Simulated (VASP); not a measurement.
Crystal: MoW, a cell listed in the Materials Project, as set up for an electronic-structure calculation.

```yaml
crystal:
  lattice:
    - [3.15857, 0.00000, 0.00000]
    - [0.00000, 4.46860, 0.00000]
    - [0.00000, 0.00000, 4.48659]
  atoms:
    - { symbol: W, position: [0.50000, 0.00000, 0.50000] }
    - { symbol: Mo, position: [0.00000, 0.00000, 0.00000] }
    - { symbol: W, position: [0.00000, 0.50000, 0.50000] }
    - { symbol: Mo, position: [0.50000, 0.50000, 0.00000] }
```

### What does its first Brillouin zone look like, and which path through it is standard?

It has a base-centred orthorhombic lattice (oC; extended symbol oC1). The zone is a hexagonal prism in its combinatorial type: 8 faces (6 with 4 edges, 2 with 6 edges), 18 edges, 12 vertices. Path: Γ–Y–C₀ | Σ₀–Γ–Z–A₀ | E₀–T–Y | Γ–S–R–Z–T.

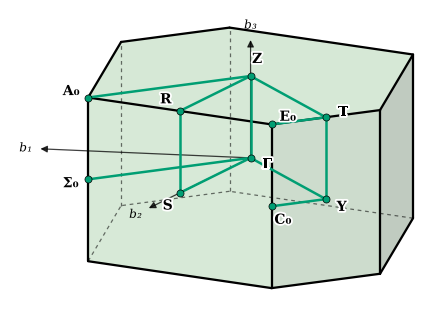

Labels and path follow the convention of Hinuma et al. (2017), as computed by seekpath; the arrows show the directions of the reciprocal primitive vectors b₁, b₂, b₃, in which coordinates are given; lengths include the factor 2π.

| point | k₁ | k₂ | k₃ | length of k (1/Å) |
| --- | --- | --- | --- | --- |
| Γ | 0 | 0 | 0 | 0.000 |
| Y | −1/2 | 1/2 | 0 | 1.406 |
| T | −1/2 | 1/2 | 1/2 | 1.571 |
| Z | 0 | 0 | 1/2 | 0.700 |
| S | 0 | 1/2 | 0 | 1.218 |
| R | 0 | 1/2 | 1/2 | 1.405 |
| Σ₀ | 0.375 | 0.375 | 0 | 1.492 |
| C₀ | −0.375 | 0.625 | 0 | 1.492 |
| A₀ | 0.375 | 0.375 | 1/2 | 1.648 |
| E₀ | −0.375 | 0.625 | 1/2 | 1.648 |

Timing: the PBEsol single point behind this (2 atoms in its input) needed 26 s of wall time on one MPI rank of Intel Xeon 6975P-C (Granite Rapids). Command: `mpirun -np 1 vasp_std > vasp.out`. The host was shared, so the time is rough.
